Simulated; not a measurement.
Geometry relaxation of B$_{19}$N$_{18}$ (charge +1) (part 2 of 3)

The same run, continued: B$_{19}$N$_{18}$ (defect cell, 37 atoms in the cell, total charge +1); DFT PBE, scalar-relativistic, plane waves, PAW, no spin polarisation; cutoff 420 eV, 2×2×2 k-mesh, Gaussian smearing of 0.01 eV. The structure derives from a Materials Project entry. It belongs to a series of runs on one base structure; here: B interstitial, charge +1, atoms relaxed at the host's cell.

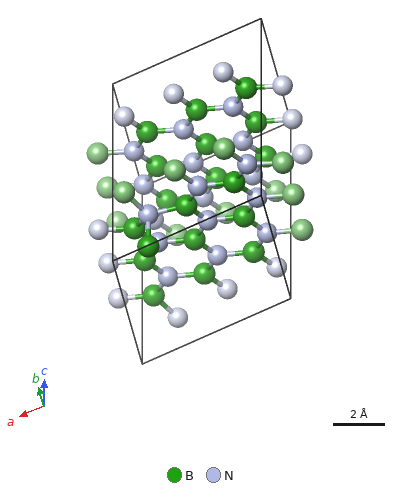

**Figure 1.** The geometry at step 8 of the log (ball-and-stick view of the cell of the calculation, seen at an oblique angle; neighbours outside the cell are drawn fainter).

### Output, continued
```
SCF iter   1: F=—  HF=-9918.818075 eV  |F-HF|=—  |Δ(HF+E_count)|=         —  Δρ=1.32e-2  dr2=5.09e-1  ethr=3.48e-4  ⟨swp⟩=1.0  Hψ=3083  notcnv=0  defer=236
preconditioner: auto → Resta (q_TF=auto, 2.297 Å⁻¹)  ε∞=3.2  [insulator: Δε(μ)=1.316 eV  Ē_g=14.945 eV  σ=0.010 eV  W_gap=1.00  n_scr=84 (ndim 8)  ℏωp=22.1 eV  f_vac=0.174  D(μ)=0.00/eV (n_scr^D=0)  ε∞_Penn≈3.2]
SCF iter   2: F=—  HF=-9918.709247 eV  |F-HF|=—  |Δ(HF+E_count)|=   1.09e-1  Δρ=6.47e-3  dr2=8.66e-2  ethr=3.48e-4  ⟨swp⟩=2.2  Hψ=1080  notcnv=0  defer=236
SCF iter   3: F=—  HF=-9918.695207 eV  |F-HF|=—  |Δ(HF+E_count)|=   1.40e-2  Δρ=1.16e-3  dr2=3.27e-3  ethr=5.93e-5  ⟨swp⟩=3.0  Hψ=1144  notcnv=0  defer=236
SCF iter   4: F=—  HF=-9918.695484 eV  |F-HF|=—  |Δ(HF+E_count)|=   2.77e-4  Δρ=4.10e-4  dr2=6.82e-4  ethr=2.24e-6  ⟨swp⟩=2.0  Hψ=1524  notcnv=0  defer=236
SCF iter   5: F=—  HF=-9918.695367 eV  |F-HF|=—  |Δ(HF+E_count)|=   1.17e-4  Δρ=9.61e-5  dr2=5.19e-5  ethr=4.67e-7  ⟨swp⟩=2.0  Hψ=1228  notcnv=0  defer=236
SCF iter   6: F=-9918.695387 eV  HF=-9918.695387 eV  |F-HF|=4.18e-7  |Δ(HF+E_count)|=   1.99e-5  Δρ=2.77e-5  dr2=4.94e-6  ethr=3.55e-8  ⟨swp⟩=21.2  Hψ=9387  notcnv=0
SCF 6 converged in 6 iterations: F = -9918.695387 eV  dr2 = 4.94e-6
  greatest PAW one-centre occupation: 0.798 electrons in one spin orbital (limit 2), on the N atom at site 26 (counted from 0), in its partial waves of l = 0
relax step   6: F+E_penalty+E_count = -9918.69538655 eV  Δ(F+E_penalty+E_count) = -3.380e-2 eV  max|allowed force component| = 1.166e-1 eV/Å  Δτ_max = 0.0820 Å  (6 SCF iters, dr2 threshold 1.00e-4 eV, accepted)
SCF iter   1: F=—  HF=-9918.703946 eV  |F-HF|=—  |Δ(HF+E_count)|=         —  Δρ=4.33e-3  dr2=3.32e-2  ethr=3.84e-4  ⟨swp⟩=3.0  Hψ=1755  notcnv=0  defer=236
preconditioner: auto → Resta (q_TF=auto, 2.297 Å⁻¹)  ε∞=3.2  [insulator: Δε(μ)=1.328 eV  Ē_g=14.938 eV  σ=0.010 eV  W_gap=1.00  n_scr=84 (ndim 8)  ℏωp=22.1 eV  f_vac=0.172  D(μ)=0.00/eV (n_scr^D=0)  ε∞_Penn≈3.2]
SCF iter   2: F=—  HF=-9918.698463 eV  |F-HF|=—  |Δ(HF+E_count)|=   5.48e-3  Δρ=2.31e-3  dr2=8.89e-3  ethr=2.27e-5  ⟨swp⟩=2.0  Hψ=1049  notcnv=0  defer=236
SCF iter   3: F=—  HF=-9918.697221 eV  |F-HF|=—  |Δ(HF+E_count)|=   1.24e-3  Δρ=3.18e-4  dr2=3.21e-4  ethr=6.09e-6  ⟨swp⟩=2.6  Hψ=1199  notcnv=0  defer=236
SCF iter   4: F=—  HF=-9918.697029 eV  |F-HF|=—  |Δ(HF+E_count)|=   1.92e-4  Δρ=8.89e-5  dr2=2.08e-5  ethr=2.20e-7  ⟨swp⟩=2.0  Hψ=1274  notcnv=0  defer=236
SCF iter   5: F=—  HF=-9918.697033 eV  |F-HF|=—  |Δ(HF+E_count)|=   4.28e-6  Δρ=2.59e-5  dr2=2.46e-6  ethr=1.42e-8  ⟨swp⟩=2.1  Hψ=1155  notcnv=0  defer=236
SCF iter   6: F=-9918.697035 eV  HF=-9918.697035 eV  |F-HF|=8.49e-8  |Δ(HF+E_count)|=   1.81e-6  Δρ=5.96e-6  dr2=2.27e-7  ethr=5.86e-10  ⟨swp⟩=19.9  Hψ=7876  notcnv=0
SCF 7 converged in 6 iterations: F = -9918.697035 eV  dr2 = 2.27e-7
relax step   7: F+E_penalty+E_count = -9918.69703531 eV  Δ(F+E_penalty+E_count) = -1.649e-3 eV  max|allowed force component| = 1.088e-1 eV/Å  Δτ_max = 0.0213 Å  (6 SCF iters, dr2 threshold 8.56e-7 eV, accepted)
SCF iter   1: F=—  HF=-9918.701145 eV  |F-HF|=—  |Δ(HF+E_count)|=         —  Δρ=2.55e-3  dr2=1.26e-2  ethr=7.77e-5  ⟨swp⟩=3.0  Hψ=1779  notcnv=0  defer=236
preconditioner: auto → Resta (q_TF=auto, 2.297 Å⁻¹)  ε∞=3.2  [insulator: Δε(μ)=1.351 eV  Ē_g=14.935 eV  σ=0.010 eV  W_gap=1.00  n_scr=84 (ndim 8)  ℏωp=22.1 eV  f_vac=0.172  D(μ)=0.00/eV (n_scr^D=0)  ε∞_Penn≈3.2]
SCF iter   2: F=—  HF=-9918.699024 eV  |F-HF|=—  |Δ(HF+E_count)|=   2.12e-3  Δρ=1.33e-3  dr2=2.96e-3  ethr=8.63e-6  ⟨swp⟩=2.0  Hψ=1061  notcnv=0  defer=236
SCF iter   3: F=—  HF=-9918.698631 eV  |F-HF|=—  |Δ(HF+E_count)|=   3.93e-4  Δρ=2.12e-4  dr2=1.26e-4  ethr=2.03e-6  ⟨swp⟩=3.0  Hψ=1240  notcnv=0  defer=236
SCF iter   4: F=—  HF=-9918.698486 eV  |F-HF|=—  |Δ(HF+E_count)|=   1.45e-4  Δρ=6.07e-5  dr2=1.12e-5  ethr=8.64e-8  ⟨swp⟩=2.0  Hψ=1260  notcnv=0  defer=236
SCF iter   5: F=—  HF=-9918.698487 eV  |F-HF|=—  |Δ(HF+E_count)|=   2.77e-7  Δρ=1.79e-5  dr2=8.94e-7  ethr=7.68e-9  ⟨swp⟩=2.0  Hψ=1176  notcnv=0  defer=236
SCF iter   6: F=-9918.698487 eV  HF=-9918.698487 eV  |F-HF|=5.02e-8  |Δ(HF+E_count)|=   9.14e-7  Δρ=3.96e-6  dr2=7.50e-8  ethr=5.10e-10  ⟨swp⟩=18.2  Hψ=7180  notcnv=0
SCF 8 converged in 6 iterations: F = -9918.698487 eV  dr2 = 7.50e-8
relax step   8: F+E_penalty+E_count = -9918.69848749 eV  Δ(F+E_penalty+E_count) = -1.452e-3 eV  max|allowed force component| = 5.600e-3 eV/Å  Δτ_max = 0.0204 Å  (6 SCF iters, dr2 threshold 7.45e-7 eV, accepted)
iter 1 solved again at ethr=5.68e-11 eV; its pass at ethr=3.10e-3 eV (dr2=8.29e-8 eV) is discarded
SCF iter   1: F=—  HF=-9918.698456 eV  |F-HF|=—  |Δ(HF+E_count)|=         —  Δρ=4.22e-6  dr2=8.07e-8  ethr=5.68e-11  ⟨swp⟩=2.0  Hψ=2451  notcnv=0  defer=99
preconditioner: auto → Resta (q_TF=auto, 2.297 Å⁻¹)  ε∞=3.2  [insulator: Δε(μ)=1.341 eV  Ē_g=14.934 eV  σ=0.010 eV  W_gap=1.00  n_scr=84 (ndim 8)  ℏωp=22.1 eV  f_vac=0.172  D(μ)=0.00/eV (n_scr^D=0)  ε∞_Penn≈3.2]
SCF iter   2: F=-9918.698488 eV  HF=-9918.698487 eV  |F-HF|=3.43e-8  |Δ(HF+E_count)|=   3.19e-5  Δρ=2.25e-6  dr2=2.77e-8  ethr=5.53e-11  ⟨swp⟩=11.9  Hψ=6253  notcnv=0
SCF 9 converged in 2 iterations: F = -9918.698488 eV  dr2 = 2.77e-8
relax step   9: F+E_penalty+E_count = -9918.69848750 eV  Δ(F+E_penalty+E_count) = -1.494e-8 eV  max|allowed force component| = 5.582e-3 eV/Å  Δτ_max = 0.0000 Å  (2 SCF iters, accepted)
```

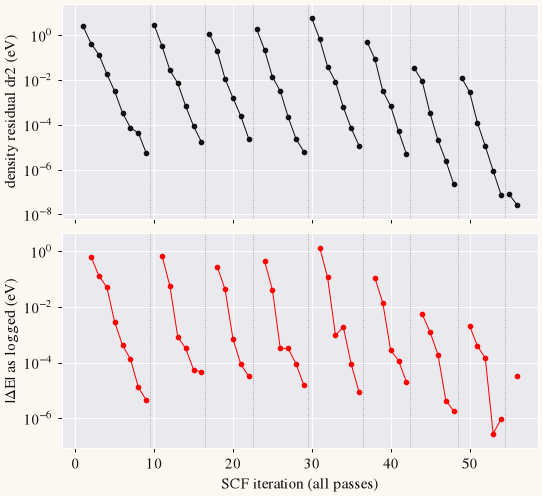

**Figure 2.** Convergence of the self-consistent field: density residual dr2 and size of the energy change against the SCF iteration. The dotted lines part the SCF passes of the relaxation: geometry steps, rejected trials and re-solves on a re-selected basis. The 9 passes take 2 to 9 iterations each, 56 in all.

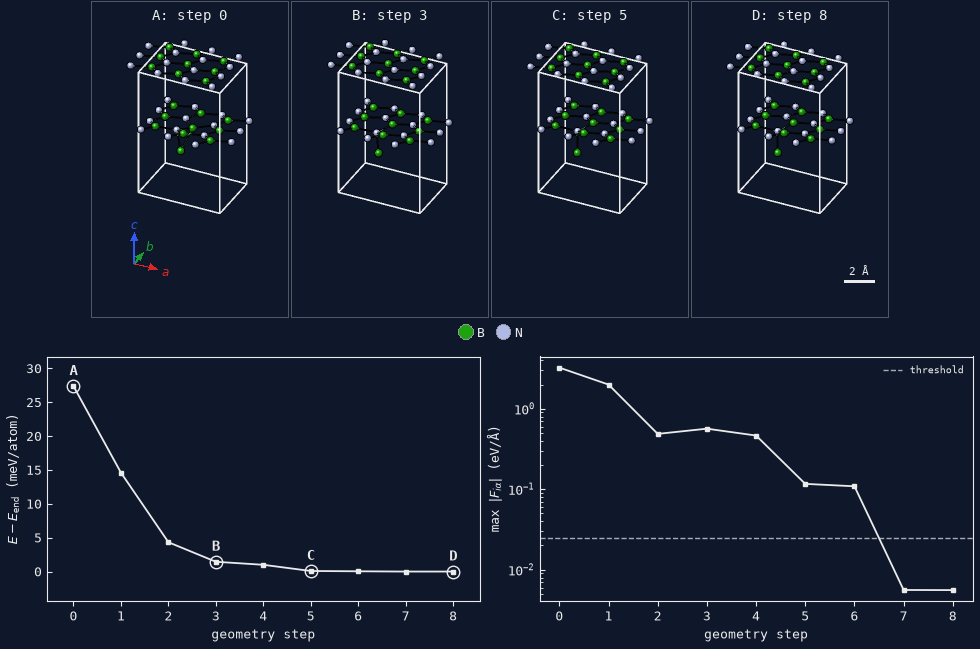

**Figure 3.** Frames of the relaxation (ball-and-stick view of the cell of the calculation (origin shifted), seen slightly off an axis) above the curves, on which the letters mark them (the first geometry is step 0 here and step 1 in the log).

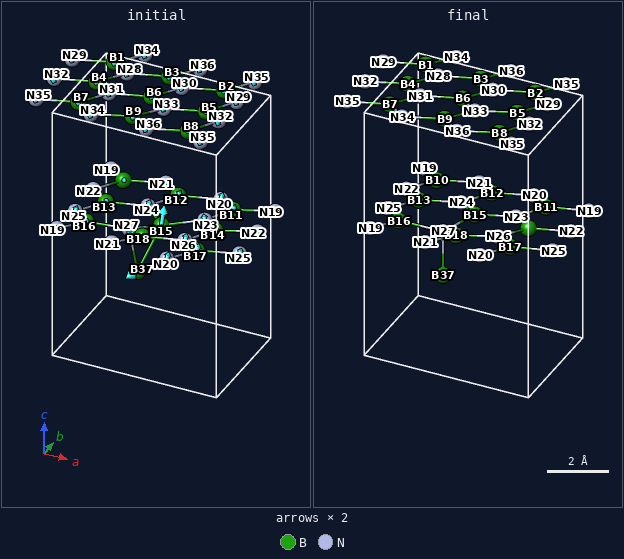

**Figure 4.** Before (left) and after (right) the relaxation, at one scale (ball-and-stick view of the cell of the calculation (origin shifted), seen slightly off an axis). The teal arrows give the displacements, magnified 2 times. The atom that moves furthest is B15 (0.36 Å). Largest moves by element: B 0.36 Å, N 0.16 Å. The cell stays as it was. Among the contacts that change: B15–B37 1.762 → 2.339 Å, N27–B37 1.604 → 1.506 Å, B15–N23 1.514 → 1.419 Å, B18–N27 1.456 → 1.545 Å. Near contacts open: B15–B37 (1.76 → 2.34 Å). Among the angles that change: B15–N27–B37 67.8° → 100.1°, N23–B15–N24 118.7° → 124.7°, B16–N27–B18 121.7° → 116.9°. Over 8 geometry steps the energy falls by 27.4 meV per atom. Largest force component: 3.2 eV/Å at the start, 0.0056 eV/Å at the end. (Atoms are counted from 1 in the order of the input.)

```
SCF converged after 2 iterations
Free energy (F): -9918.698488 eV
Harris-Foulkes:  -9918.698487 eV  (|F-HF|=3.43e-8)
Internal energy: -9918.698488 eV  (E = F + TS)
E sigma→0 (E₀):  -9918.698488 eV
Fermi energy:    4.239953 eV
--- Per-component energies (eV) ---
  E_band       = -643.219764
  E_kinetic    = 3313.377635
  E_local      = -9156.742137  (includes V_loc(G=0)·N_el)
  E_nonlocal   = 1054.087285
  E_hartree    = 3316.941417
  E_xc         = -1675.779111
  E_vxc        = -2075.965508  (∫ρ·V_xc dr)
  E_paw        = -3799.398136  (= ΣΔE_a)
  E_vpaw       = -411.860493  (= ΣTr[D̂ρ^β])
  E_aug_tail   = 0.001794  (compensation charges beyond the density's cutoff)
  E_ewald      = -2971.187233
  E_smearing   = -0.000000  (= −TS)
  E_closure    = 0.000000  (closes the sum)
  E_deformation_potential = 11.096215  (in the stress; not in F)
  Σ components = -9918.698488   (vs F -9918.698488, Δ=0.00e0)
--- Forces (eV/Å), atoms counted from 1 ---
  atom   1  B     -0.00037892     0.00180682    -0.00002781
  atom   2  B     -0.00141728    -0.00037924    -0.00226557
  atom   3  B      0.00115335    -0.00203224    -0.00005515
  atom   4  B      0.00225782     0.00127441     0.00037125
  atom   5  B      0.00048177    -0.00012318    -0.00105136
  atom   6  B      0.00001018    -0.00026255    -0.00094300
  atom   7  B     -0.00034747     0.00295681    -0.00207770
  atom   8  B      0.00228902    -0.00155126    -0.00224629
  atom   9  B      0.00360694     0.00072814     0.00270990
  atom  10  B     -0.00327836    -0.00186005     0.00117735
  atom  11  B     -0.00270911     0.00042352    -0.00237172
  atom  12  B     -0.00003354    -0.00285009    -0.00219828
  atom  13  B     -0.00165842     0.00122823     0.00167003
  atom  14  B      0.00033513    -0.00180641     0.00213869
  atom  15  B     -0.00056865    -0.00203545    -0.00209510
  atom  16  B     -0.00045518     0.00371856    -0.00047135
  atom  17  B     -0.00071660    -0.00130391    -0.00299729
  atom  18  B      0.00299596    -0.00421063    -0.00053413
  atom  19  N     -0.00237807    -0.00065866     0.00102386
  atom  20  N     -0.00093448    -0.00049991     0.00147054
  atom  21  N     -0.00280404    -0.00035151     0.00100825
  atom  22  N     -0.00099250     0.00053502    -0.00271371
  atom  23  N      0.00105512     0.00043138     0.00028771
  atom  24  N      0.00110392     0.00146462     0.00063716
  atom  25  N     -0.00035404     0.00061808     0.00105340
  atom  26  N     -0.00074675    -0.00023937     0.00055414
  atom  27  N     -0.00173055     0.00088930     0.00558041
  atom  28  N      0.00032783     0.00020213     0.00121674
  atom  29  N      0.00147117    -0.00035902     0.00309502
  atom  30  N      0.00080539     0.00145055     0.00289952
  atom  31  N      0.00026720     0.00059948     0.00118227
  atom  32  N      0.00070772     0.00001432     0.00046643
  atom  33  N     -0.00017432     0.00027852     0.00105245
  atom  34  N      0.00254158     0.00046905    -0.00210852
  atom  35  N      0.00076633     0.00018519     0.00197480
  atom  36  N      0.00112574     0.00271417    -0.00253430
  atom  37  B     -0.00159383    -0.00144710    -0.00492622
  max |Σ_I F_I| component: 4.76e-5 eV/Å
--- Charged-cell corrections in eV (Makov–Payne, q = +1.000 e, ε = [5.468, 5.468, 2.141]) ---
  F (periodic)     = -9918.698488  (uncorrected; the corrections below are reported, never added to it)
  E_corr1          = +0.579138  (monopole, q²α_M/2ε̄L, of the cell on which ε is isotropic)
  F Makov-Payne    = -9918.119350  (F + E_corr1; no measured alignment; for a localised charge, not one spread in a band: unchecked)
  no potential alignment in this run, which stands beside a crystal: run the host's input off dft write-host-input, and read the two finished runs by dft place-levels (neither reads a slab, a wire or a sheet, whose cell leaves a vacuum)
--- Band table (eV; the first three rows and the last of 8) ---
  k-point 0: bands = ["-16.3049", "-14.9228", "-13.9764", "-13.9462", "-13.9454", "-13.8761", "-13.8753", "-13.6693", "-12.3215", "-12.2541", "-12.0530", "-12.0529", "-12.0524", "-12.0498", "-12.0496", "-12.0469", "-10.3512", "-10.3512", "-6.2170", "-6.2167", "-5.7339", "-5.6916", "-5.6909", "-5.1393", "-5.1387", "-5.1316", "-4.9912", "-4.9910", "-4.5717", "-4.2119", "-4.2119", "-3.5185", "-3.5166", "-3.2218", "-3.2186", "-3.2183", "-3.2180", "-3.2166", "-3.2166", "-2.7365", "-2.0732", "-2.0729", "-2.0610", "-1.7648", "-1.7643", "-1.6740", "-1.5180", "-0.8114", "-0.8103", "-0.6119", "-0.6117", "-0.4850", "0.0630", "0.0645", "0.0647", "0.0662", "0.0693", "0.0703", "0.3381", "0.3385", "0.7750", "1.0751", "1.0756", "1.0861", "1.0869", "1.0976", "1.3644", "1.8955", "2.2888", "2.2896", "2.3813", "3.5536", "3.5557", "5.1112", "5.1179", "6.9504", "6.9540", "7.3614", "7.9407", "8.2598", "8.2817", "9.1686", "9.1774", "9.2493", "9.4802", "9.4824", "10.0966", "10.2961", "10.2966", "10.5636", "10.6352", "10.6393", "10.6527", "10.6762", "10.6922", "10.7587", "11.3071", "11.3086", "11.4197", "12.0837", "12.1084", "12.1089", "12.4943", "12.6258", "12.6280", "13.0411", "13.1871", "13.1887", "13.8015", "13.9469"]
  k-point 1: bands = ["-16.3048", "-14.9229", "-13.9768", "-13.9462", "-13.9453", "-13.8761", "-13.8752", "-13.6692", "-12.3216", "-12.2542", "-12.0532", "-12.0531", "-12.0526", "-12.0500", "-12.0498", "-12.0471", "-10.3512", "-10.3512", "-6.2169", "-6.2166", "-5.7285", "-5.6918", "-5.6911", "-5.1394", "-5.1389", "-5.1317", "-4.9913", "-4.9911", "-4.5649", "-4.2120", "-4.2120", "-3.5187", "-3.5166", "-3.2221", "-3.2188", "-3.2186", "-3.2185", "-3.2171", "-3.2170", "-2.7135", "-2.0710", "-2.0708", "-2.0609", "-1.7646", "-1.7641", "-1.6739", "-1.5911", "-0.7875", "-0.7863", "-0.5880", "-0.5877", "-0.4599", "0.0631", "0.0646", "0.0648", "0.0663", "0.0693", "0.0702", "0.3368", "0.3372", "0.7108", "1.0201", "1.0206", "1.0473", "1.0477", "1.0564", "1.3514", "1.8975", "2.2883", "2.2891", "2.5603", "3.5682", "3.5695", "5.1128", "5.1151", "6.9588", "6.9600", "7.3362", "8.2009", "8.2433", "8.7618", "9.0603", "9.1053", "9.1066", "9.1836", "9.5911", "9.6114", "10.2586", "10.2681", "10.3481", "10.6183", "10.6345", "10.6512", "10.8906", "11.2576", "11.2671", "11.6274", "11.6401", "11.6407", "12.2585", "12.2587", "12.3017", "12.3917", "12.3996", "12.5236", "12.9149", "12.9171", "13.2586", "13.3631", "13.3661"]
```

A run of the PBE relaxation behind this (37 atoms in its input) took 49 s of wall time on 4 threads of Intel Xeon 6975P-C (Granite Rapids), with a peak memory of 1.4 GiB. The command was `dft run input.yaml --threads 4 --pin off --max-ram 10240MiB --backend cpu --events-out ev --progress --plain --runs-dir out`. The machine was shared with other jobs. The program was a development build.
